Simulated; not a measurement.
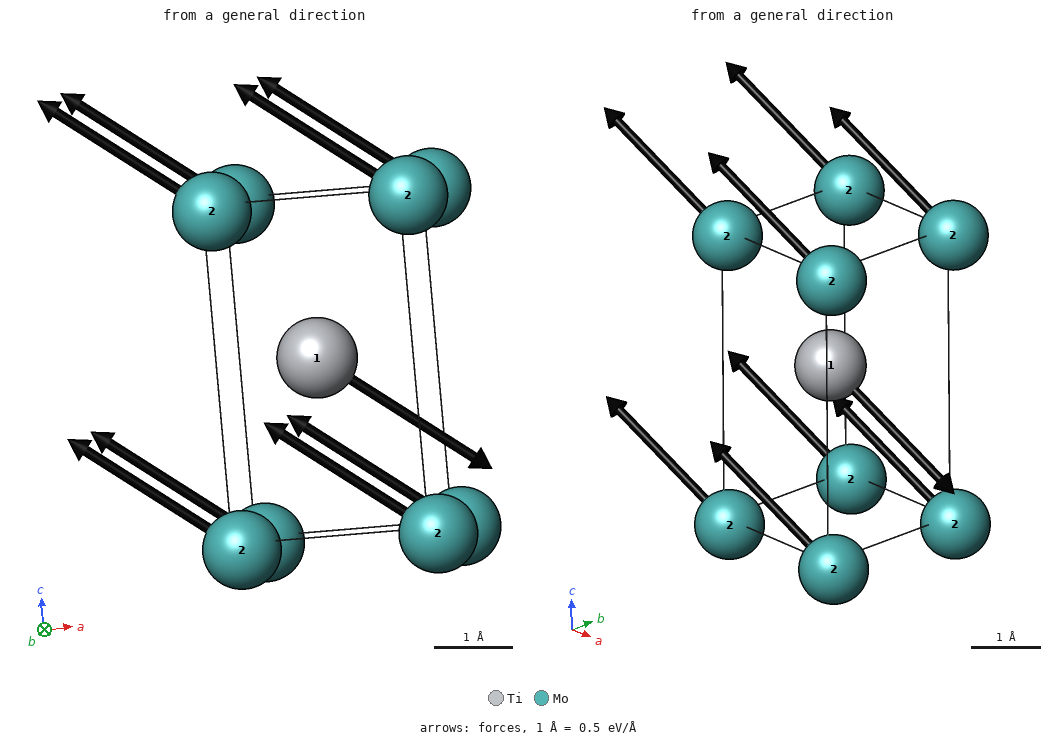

Spheres-only drawing of the structure, looking from two general directions. Lines trace the edges of the simulation cell. The arrows are the computed forces on the atoms.

System: TiMo. Method used: DFT PBE, scalar-relativistic, plane waves, PAW. It ran with cutoff 420 eV, k-points on a 14×14×8 grid, Gaussian smearing of 0.1 eV, no spin polarisation.

Could this be the end point of a relaxation?

Answer. No. The atoms still feel forces of up to about 1.1 eV/Å, far above a usual threshold of 0.01 to 0.03 eV/Å.

Name the atom under the greatest force.

Answer. Ti1 and Mo2, about 1.1 eV/Å.

The structure was taken from a structure listed in the Materials Project. The cell was then strained or its atoms displaced on purpose. It was run through an electronic-structure code as a DFT input.

The PBE single point behind this (2 atoms in its input) took 22 s of wall time on one thread (processor not recorded). The program was a development build.
